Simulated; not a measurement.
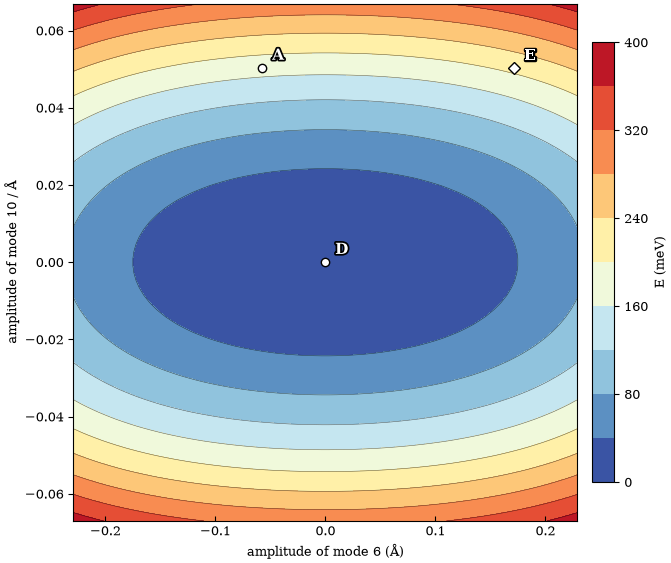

BN (P6_3/mmc, No. 194; 4 atoms in the cell). The energy is mapped over two normal modes frozen in (zone-centre modes of the 4-atom cell of this scan). First axis: amplitude of mode 6 (113 cm⁻¹), largest displacement. Second axis: amplitude of mode 10 (1386 cm⁻¹), largest displacement. Nothing is relaxed (the cell and all other modes fixed). The grid has 9 × 9 points; 25 points were computed and 56 follow by symmetry. Points are written as (first, second). Energies: meV per cell, counted from the lowest grid point. These are results of an electronic-structure code, DFT LDA, scalar-relativistic, plane waves, PAW, not measurements. Settings: cutoff 520 eV, k-mesh 12×12×4 in the order of the run's cell vectors, gaussian smearing 0.05 eV, no spin polarisation.

In the figure: filled contours, lettered points. Between grid points the surface is interpolated.

### What kind of point is each of A, D, E: minimum, saddle, maximum or slope?

A: on a slope; D: minimum; E: on a slope. (In these two coordinates alone; a stationary point may lie a little off the grid point.)

### Rank the lettered points by energy, lowest first.

D (0 meV), A (175 meV), E (210 meV).

PAW datasets: the set soft_1.

Timing: the run behind this (4 atoms in its input) took 12 min (wall time) on one thread of Arm Neoverse N1. The command was `dft run input.yaml --threads 1 --pin off --max-ram 2048MiB --backend cpu --events-out ev --progress --plain --runs-dir out`. The host was shared, and the program was a development build.
